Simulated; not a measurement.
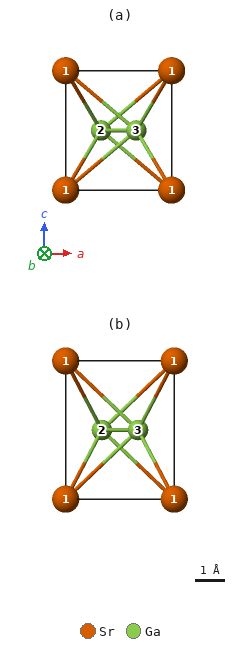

The structure of solid SrGa$_{2}$ (a generated structure, set up in P6/mmm) (coarse preliminary run) before (top) and after (bottom) a relaxation, at one scale.

Style: ball-and-stick. Shown: the cell of the calculation, along the b axis.

Case: Y → Sr on all its sites, cell and atoms relaxed.

Method: DFT PBE, scalar-relativistic, plane waves, PAW. (plane-wave cutoff 420 eV; k-point mesh 6 × 6 × 6; occupations gaussian; smearing width 0.1 eV; no spin polarisation; cell and atoms relaxed; force threshold 0.05 eV/Å; at most 60 steps)

Question: Describe what moved and what it gained.

Answer: After 6 accepted moves (8 points after the start) the energy has fallen by 135 meV per atom. All forces vanish by symmetry, so only the cell relaxes. Pressure: 10.48 GPa at the start and −0.02 GPa at the end. At 2 points the geometry stayed and the basis and grid were re-selected for the new cell (energy shift of 3.3 meV per atom at most each time). No atom moves by more than 0.005 Å relative to the cell. The volume changes by +21.5 %, with a = b 4.250 → 4.355 Å (+2.5 %), c 4.148 → 4.801 Å (+15.7 %). Some distances before and after: Sr1–Ga2 3.213 → 3.477 Å, Ga2–Ga3 2.454 → 2.515 Å. The space group stays P6/mmm (No. 191). The run took of the order of 50 core-seconds on a shared host.
